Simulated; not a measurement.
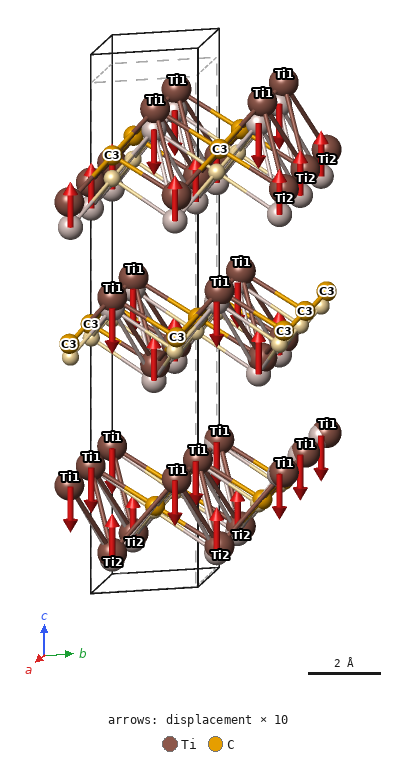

A symmetric starting cell of Ti2C, drawn pale, and a changed version of it, drawn solid. The red arrows show how the atoms are displaced (without the part that the change of the cell carries along), magnified 10 times. Besides, the cell is strained by +5.6 % along c and +2.6 % across it (volume +11.2 %). The picture is a ball-and-stick view of the conventional cell (3 times the calculation's cell), repeated 2 × 2 × 1 with one cell outlined, seen slightly off an axis. Lengths and directions refer to the drawn axes.

All numbers below come from DFT PBEsol, scalar-relativistic, plane waves, PAW. Set-up: plane-wave cutoff 420 eV; k-point mesh 15 × 15 × 15; occupations gaussian; smearing width 0.1 eV; no spin polarisation.

### Describe the displacements and the computed response.

The Ti atoms are displaced by 0.13 Å relative to the cell: Ti1 0.13 Å along −c. No relaxation follows. The starting cell wasn't computed here and needn't be at equilibrium, so pressure and forces aren't due to the change alone. The pressure is −9.6 GPa (not all of it need come from the change, since the unchanged cell can be under pressure at this level too). The principal stresses (compression positive) are −6.6 GPa along c and −11.0 GPa across it. The largest forces, 0.92 eV/Å, act on Ti1 and Ti2; on Ti1 it points along +c. The forces point straight back along the displacements (cosine −1.00). Among the bonded contacts that change: Ti–Ti 2.889 → 2.817 Å, C–Ti 2.112 → 2.117 Å. The space group stays R-3m (No. 166).

Cost: the PBEsol single point behind this (3 atoms in its input) took 14 s of wall time on one thread (processor not recorded). Launch command: `dft run input.yaml --threads 1 --pin off --max-ram 1331MiB --backend cpu --events-out ev --progress --plain --runs-dir out`. The program was a development build.
